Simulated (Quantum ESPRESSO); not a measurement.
## Projected density-of-states run of MgSe (part 2 of 2)

The same run, continued: MgSe (Fm-3m, 2 atoms in the cell); Kohn-Sham DFT of a periodic cell, LDA, spin-orbit coupling, PseudoDojo 0.4 FR PBE stringent, no spin polarisation (Quantum ESPRESSO 7.5); cutoff 1414.99 eV, 6×6×6 k-mesh, fermi-dirac of 0.05 eV. The structure derives from an entry of the Crystallography Open Database. The geometry was changed: volume scaled by 1.04.

Geometry of the input (Å; fractional positions):
```
-2.7614  0.0000  2.7614
0.0000  2.7614  2.7614
-2.7614  2.7614  0.0000
Se 0.5000  0.5000  0.5000
Mg 0.0000  0.0000  0.0000
```

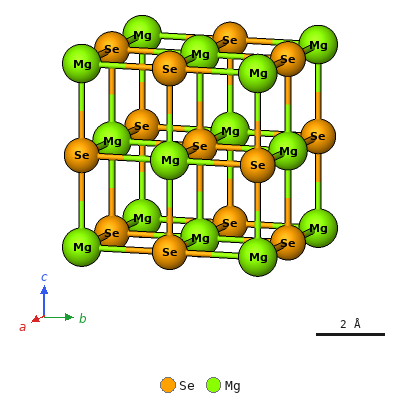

The input geometry (ball-and-stick view of the cell 4 times as large as that of the calculation, set on its symmetry axes, seen slightly off an axis).

The program's output, continued:
```
  -198.2464-198.2464-141.5774-141.5774-135.7094-135.7094-135.7094-135.7094
   -67.3710 -67.3710 -38.3321 -38.3321 -38.3321 -38.3321 -37.4456 -37.4456
   -37.4456 -37.4456 -37.4415 -37.4415 -34.1511 -34.1511 -33.8650 -33.8650
   -33.8648 -33.8648  -4.8652  -4.8652   5.9139   5.9139   7.0396   7.0396
     7.2805   7.2805  11.7153  11.7153  13.7260  13.7260  14.4757  14.4757
    16.1518  16.1518  16.2142  16.2142  18.1590  18.1590  19.4888  19.4888
    19.5236  19.5236

          k =-0.1667 0.5000-0.1667 (  5071 PWs)   bands (ev):

  -198.2464-198.2464-141.5774-141.5774-135.7094-135.7094-135.7094-135.7094
   -67.3709 -67.3709 -38.3321 -38.3321 -38.3320 -38.3320 -37.4457 -37.4457
   -37.4455 -37.4455 -37.4414 -37.4414 -34.1516 -34.1516 -33.8659 -33.8659
   -33.8649 -33.8649  -4.4630  -4.4630   4.4096   4.4096   6.6311   6.6311
     6.8878   6.8878  11.9083  11.9083  13.5617  13.5617  14.2657  14.2657
    15.7520  15.7520  17.5762  17.5762  19.3910  19.3910  19.5186  19.5186
    22.3147  22.3147

          k = 0.6667-0.3333 0.6667 (  5088 PWs)   bands (ev):

  -198.2464-198.2464-141.5774-141.5774-135.7094-135.7094-135.7094-135.7094
   -67.3709 -67.3709 -38.3321 -38.3321 -38.3319 -38.3319 -37.4457 -37.4457
   -37.4454 -37.4454 -37.4413 -37.4413 -34.1520 -34.1520 -33.8666 -33.8666
   -33.8650 -33.8650  -4.0723  -4.0723   3.3073   3.3073   6.1075   6.1075
     6.8188   6.8188  11.8251  11.8251  13.3060  13.3060  14.7193  14.7193
    16.3515  16.3515  18.0497  18.0497  20.2572  20.2572  21.4430  21.4430
    22.4980  22.4980

          k = 0.5000-0.1667 0.5000 (  5088 PWs)   bands (ev):

  -198.2464-198.2464-141.5774-141.5774-135.7094-135.7094-135.7094-135.7094
   -67.3709 -67.3709 -38.3321 -38.3321 -38.3320 -38.3320 -37.4457 -37.4457
   -37.4454 -37.4454 -37.4414 -37.4414 -34.1519 -34.1519 -33.8664 -33.8664
   -33.8650 -33.8650  -4.1706  -4.1706   3.5574   3.5574   5.9184   5.9184
     7.1321   7.1321  12.3931  12.3931  13.3004  13.3004  14.3446  14.3446
    16.0922  16.0922  18.1921  18.1921  18.9477  18.9477  20.5088  20.5088
    22.8662  22.8662

          k = 0.3333 0.0000 0.3333 (  5086 PWs)   bands (ev):

  -198.2464-198.2464-141.5774-141.5774-135.7094-135.7094-135.7094-135.7094
   -67.3710 -67.3710 -38.3321 -38.3321 -38.3320 -38.3320 -37.4457 -37.4457
   -37.4455 -37.4455 -37.4415 -37.4415 -34.1514 -34.1514 -33.8656 -33.8656
   -33.8647 -33.8647  -4.6236  -4.6236   4.7967   4.7967   6.4774   6.4774
     7.5291   7.5291  12.4413  12.4413  14.1586  14.1586  14.4471  14.4471
    14.7089  14.7089  16.2242  16.2242  19.0584  19.0584  19.4322  19.4323
    20.6090  20.6090

          k = 0.0000 0.6667 0.0000 (  5053 PWs)   bands (ev):

  -198.2464-198.2464-141.5774-141.5774-135.7094-135.7094-135.7094-135.7094
   -67.3709 -67.3709 -38.3320 -38.3320 -38.3320 -38.3320 -37.4456 -37.4456
   -37.4455 -37.4455 -37.4413 -37.4413 -34.1520 -34.1520 -33.8662 -33.8662
   -33.8654 -33.8654  -4.2264  -4.2264   4.2592   4.2592   6.2306   6.2306
     6.4500   6.4500  10.3714  10.3714  12.2772  12.2772  16.3253  16.3253
    18.0025  18.0025  18.1349  18.1349  19.3691  19.3691  22.6312  22.6312
    22.6435  22.6435

          k = 0.8333-0.1667 0.8333 (  5096 PWs)   bands (ev):

  -198.2464-198.2464-141.5774-141.5774-135.7094-135.7094-135.7094-135.7094
   -67.3709 -67.3709 -38.3320 -38.3320 -38.3319 -38.3319 -37.4455 -37.4455
   -37.4454 -37.4454 -37.4413 -37.4413 -34.1523 -34.1523 -33.8666 -33.8666
   -33.8656 -33.8656  -3.9340  -3.9340   3.8531   3.8531   5.3574   5.3574
     6.2518   6.2518  10.2845  10.2845  12.9092  12.9092  16.7603  16.7603
    17.0561  17.0561  19.0068  19.0068  22.2132  22.2132  22.3345  22.3345
    22.6579  22.6579

          k = 0.6667-0.0000 0.6667 (  5118 PWs)   bands (ev):

  -198.2464-198.2464-141.5774-141.5774-135.7094-135.7094-135.7094-135.7094
   -67.3709 -67.3709 -38.3321 -38.3321 -38.3319 -38.3319 -37.4456 -37.4456
   -37.4454 -37.4454 -37.4413 -37.4413 -34.1522 -34.1522 -33.8666 -33.8666
   -33.8656 -33.8656  -3.9060  -3.9060   4.0373   4.0373   4.4800   4.4800
     6.5836   6.5836  11.1148  11.1148  14.7333  14.7333  15.6252  15.6252
    16.4594  16.4594  17.5779  17.5779  19.3722  19.3722  21.9483  21.9483
    23.7403  23.7403

          k = 0.0000-1.0000 0.0000 (  5104 PWs)   bands (ev):

  -198.2464-198.2464-141.5774-141.5774-135.7094-135.7094-135.7094-135.7094
   -67.3709 -67.3709 -38.3320 -38.3320 -38.3319 -38.3319 -37.4455 -37.4455
   -37.4454 -37.4454 -37.4412 -37.4412 -34.1525 -34.1525 -33.8668 -33.8668
   -33.8657 -33.8657  -3.8553  -3.8553   3.6410   3.6410   5.9029   5.9029
     6.1133   6.1133   9.2703   9.2703  11.7704  11.7704  18.8204  18.8204
    19.3119  19.3119  19.4434  19.4434  20.3378  20.3378  23.4121  23.4124
    23.5557  23.5640

          k = 0.6667-0.3333 1.0000 (  5100 PWs)   bands (ev):

  -198.2464-198.2464-141.5774-141.5774-135.7094-135.7094-135.7094-135.7094
   -67.3709 -67.3709 -38.3321 -38.3321 -38.3320 -38.3320 -37.4456 -37.4456
   -37.4454 -37.4454 -37.4413 -37.4413 -34.1520 -34.1520 -33.8664 -33.8664
   -33.8653 -33.8653  -4.1065  -4.1065   3.9703   3.9703   5.5310   5.5310
     6.4671   6.4671  11.8504  11.8504  13.8894  13.8894  14.0194  14.0194
    16.5625  16.5625  18.3203  18.3203  20.8013  20.8013  21.6952  21.6952
    22.1801  22.1801

          k = 0.5000-0.1667 0.8333 (  5082 PWs)   bands (ev):

  -198.2464-198.2464-141.5774-141.5774-135.7094-135.7094-135.7094-135.7094
   -67.3709 -67.3709 -38.3321 -38.3321 -38.3319 -38.3319 -37.4456 -37.4456
   -37.4454 -37.4454 -37.4413 -37.4413 -34.1522 -34.1522 -33.8666 -33.8666
   -33.8656 -33.8656  -3.9059  -3.9059   3.8032   3.8032   5.0339   5.0339
     6.0899   6.0899  12.0158  12.0158  13.5300  13.5300  15.7875  15.7875
    15.8987  15.8987  18.4830  18.4830  19.7942  19.7942  22.6576  22.6576
    22.9653  22.9653

          k =-0.3333-1.0000 0.0000 (  5104 PWs)   bands (ev):

  -198.2464-198.2464-141.5774-141.5774-135.7094-135.7094-135.7094-135.7094
   -67.3709 -67.3709 -38.3320 -38.3320 -38.3319 -38.3319 -37.4455 -37.4455
   -37.4454 -37.4454 -37.4413 -37.4413 -34.1524 -34.1524 -33.8666 -33.8666
   -33.8658 -33.8658  -3.8310  -3.8310   4.0523   4.0523   5.1422   5.1422
     5.4097   5.4097  11.0355  11.0355  13.5173  13.5173  15.6311  15.6311
    16.9571  16.9571  19.7710  19.7710  21.1591  21.1591  22.0316  22.0316
    23.8948  23.8948

     the Fermi energy is     8.5444 ev

!    total energy              =    -794.06341683 Ry
     estimated scf accuracy    <          4.9E-11 Ry
     smearing contrib. (-TS)   =      -0.00000000 Ry
     internal energy E=F+TS    =    -794.06341683 Ry

     The total energy is F=E-TS. E is the sum of the following terms:
     one-electron contribution =    -696.05841477 Ry
     hartree contribution      =     321.26318556 Ry
     xc contribution           =     -72.17331535 Ry
     ewald contribution        =    -347.09487227 Ry

     convergence has been achieved in   8 iterations

     Forces acting on atoms (cartesian axes, Ry/au):

     atom    1 type  1   force =     0.00000000    0.00000000    0.00000000
     atom    2 type  2   force =     0.00000000    0.00000000    0.00000000

     Total force =     0.000000     Total SCF correction =     0.000000

     Computing stress (Cartesian axis) and pressure

          total   stress  (Ry/bohr**3)                   (kbar)     P=      -45.13
  -0.00030677   0.00000000  -0.00000000          -45.13        0.00       -0.00
  -0.00000000  -0.00030677  -0.00000000           -0.00      -45.13       -0.00
  -0.00000000   0.00000000  -0.00030677           -0.00        0.00      -45.13

=------------------------------------------------------------------------------=
   JOB DONE.
=------------------------------------------------------------------------------=
```

File projwfc.out:
```
This program is part of the open-source Quantum ESPRESSO suite
     for quantum simulation of materials; please cite
         "P. Giannozzi et al., J. Phys.:Condens. Matter 21 395502 (2009);
         "P. Giannozzi et al., J. Phys.:Condens. Matter 29 465901 (2017);
         "P. Giannozzi et al., J. Chem. Phys. 152 154105 (2020);
          URL
     in publications or presentations arising from this work. More details at

     ./tmp/pwscf.save/

     IMPORTANT: XC functional enforced from input :
     Exchange-correlation= PZ
                           (   1   1   0   0   0   0   0)
     Any further DFT definition will be discarded
     Please, verify this is what you really want

     G-vector sticks info
     --------------------
     sticks:   dense  smooth     PW     G-vecs:    dense   smooth      PW
     Sum        1555    1555    451                40821    40821    6303

     Using Slab Decomposition

     Check: negative core charge=   -0.000022

     Optimized tetrahedron method (read from file)
     [opt_tetra]  Optimized tetrahedron method is used.

     Calling projwave ....

  Problem Sizes
  natomwfc =           36
  nbnd     =           50
  nkstot   =           35
  npwx     =         5118
  nkb      =           48

     Atomic states used for projection
     (read from pseudopotential files):

     state #   1: atom   1 (Se ), wfc  1 (l=0 j=0.5 m_j=-0.5)
     state #   2: atom   1 (Se ), wfc  1 (l=0 j=0.5 m_j= 0.5)
     state #   3: atom   1 (Se ), wfc  2 (l=1 j=1.5 m_j=-1.5)
     state #   4: atom   1 (Se ), wfc  2 (l=1 j=1.5 m_j=-0.5)
     state #   5: atom   1 (Se ), wfc  2 (l=1 j=1.5 m_j= 0.5)
     state #   6: atom   1 (Se ), wfc  2 (l=1 j=1.5 m_j= 1.5)
     state #   7: atom   1 (Se ), wfc  3 (l=1 j=0.5 m_j=-0.5)
     state #   8: atom   1 (Se ), wfc  3 (l=1 j=0.5 m_j= 0.5)
     state #   9: atom   1 (Se ), wfc  4 (l=2 j=2.5 m_j=-2.5)
     state #  10: atom   1 (Se ), wfc  4 (l=2 j=2.5 m_j=-1.5)
     state #  11: atom   1 (Se ), wfc  4 (l=2 j=2.5 m_j=-0.5)
     state #  12: atom   1 (Se ), wfc  4 (l=2 j=2.5 m_j= 0.5)
     state #  13: atom   1 (Se ), wfc  4 (l=2 j=2.5 m_j= 1.5)
     state #  14: atom   1 (Se ), wfc  4 (l=2 j=2.5 m_j= 2.5)
     state #  15: atom   1 (Se ), wfc  5 (l=2 j=1.5 m_j=-1.5)
     state #  16: atom   1 (Se ), wfc  5 (l=2 j=1.5 m_j=-0.5)
     state #  17: atom   1 (Se ), wfc  5 (l=2 j=1.5 m_j= 0.5)
     state #  18: atom   1 (Se ), wfc  5 (l=2 j=1.5 m_j= 1.5)
     state #  19: atom   1 (Se ), wfc  6 (l=0 j=0.5 m_j=-0.5)
     state #  20: atom   1 (Se ), wfc  6 (l=0 j=0.5 m_j= 0.5)
     state #  21: atom   1 (Se ), wfc  7 (l=1 j=1.5 m_j=-1.5)
     state #  22: atom   1 (Se ), wfc  7 (l=1 j=1.5 m_j=-0.5)
     state #  23: atom   1 (Se ), wfc  7 (l=1 j=1.5 m_j= 0.5)
     state #  24: atom   1 (Se ), wfc  7 (l=1 j=1.5 m_j= 1.5)
     state #  25: atom   1 (Se ), wfc  8 (l=1 j=0.5 m_j=-0.5)
     state #  26: atom   1 (Se ), wfc  8 (l=1 j=0.5 m_j= 0.5)
     state #  27: atom   2 (Mg ), wfc  1 (l=0 j=0.5 m_j=-0.5)
     state #  28: atom   2 (Mg ), wfc  1 (l=0 j=0.5 m_j= 0.5)
     state #  29: atom   2 (Mg ), wfc  2 (l=1 j=1.5 m_j=-1.5)
     state #  30: atom   2 (Mg ), wfc  2 (l=1 j=1.5 m_j=-0.5)
     state #  31: atom   2 (Mg ), wfc  2 (l=1 j=1.5 m_j= 0.5)
     state #  32: atom   2 (Mg ), wfc  2 (l=1 j=1.5 m_j= 1.5)
     state #  33: atom   2 (Mg ), wfc  3 (l=1 j=0.5 m_j=-0.5)
     state #  34: atom   2 (Mg ), wfc  3 (l=1 j=0.5 m_j= 0.5)
     state #  35: atom   2 (Mg ), wfc  4 (l=0 j=0.5 m_j=-0.5)
     state #  36: atom   2 (Mg ), wfc  4 (l=0 j=0.5 m_j= 0.5)

[... projections at each k point ...]
Lowdin Charges:

     Atom #   1: total charge =  25.2441, s =  3.8913,
     Atom #   1: total charge =  25.2441, p = 11.3537,
     Atom #   1: total charge =  25.2441, d =  9.9992,
     Atom #   2: total charge =   8.5960, s =  2.5965,
     Atom #   2: total charge =   8.5960, p =  5.9995,
     Atom #   2: total charge =   8.5960, d =  0.0000,
     Spilling Parameter:   0.0047

=------------------------------------------------------------------------------=
   JOB DONE.
=------------------------------------------------------------------------------=
```

Key numbers:

- outcome: converged
- space group (tolerance 0.01 Å): Fm-3m (225)
- electrons treated: 34
- free energy: −10803.7832 eV
- Fermi energy: 8.544 eV
- gap on the k-point mesh: 1.44 eV
- pressure: −4.51 GPa
- largest force (length of the vector): under 0.001 eV/Å
- hardware: 1 thread of Arm Neoverse V2, 24 GiB of memory available, shared host
- wall time: 4 min
- peak memory: 0.35 GiB

Remarks:

The record of the run, not the program, notes: potentials made for another functional. Points of doubt noted for this run: potentials made for another functional.
